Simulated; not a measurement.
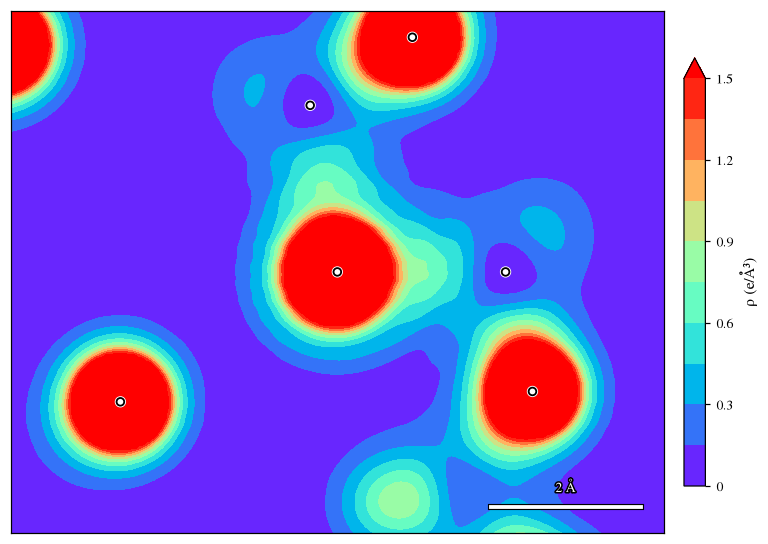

A point defect in SiO2, in a 48-site supercell (relaxed): valence pseudo-density, on a plane through the defect site (centre) and two of its neighbours; periodic copies of the defect may show near the edges. Circles mark nuclei.

Host space group P4_12_12; k mesh 2×2×2, Gaussian smearing of 0.05 eV; spin-polarised. The whole host distorts in the relaxation (its database cell isn't a minimum at this level), so more than the defect changes. The defect started at one place with small seeded moments; other sites and spin states weren't tried.

Theory: DFT PBE, scalar-relativistic, plane waves, PAW.

Q: Which defect is it: Se on an oxygen site, an oxygen vacancy or a silicon vacancy?

A: Se on an oxygen site: the site holds an atom whose density differs from that of its host twins. Counted by group, the number of valence electrons is unchanged (the map also holds any semicore shells that the PAW files keep).

Run times: 2.6 min (neutral defect) and 5.1 s (perfect supercell), on 4 threads of Intel(R) Xeon(R) Platinum 8488C (Sapphire Rapids), with other jobs on the host.
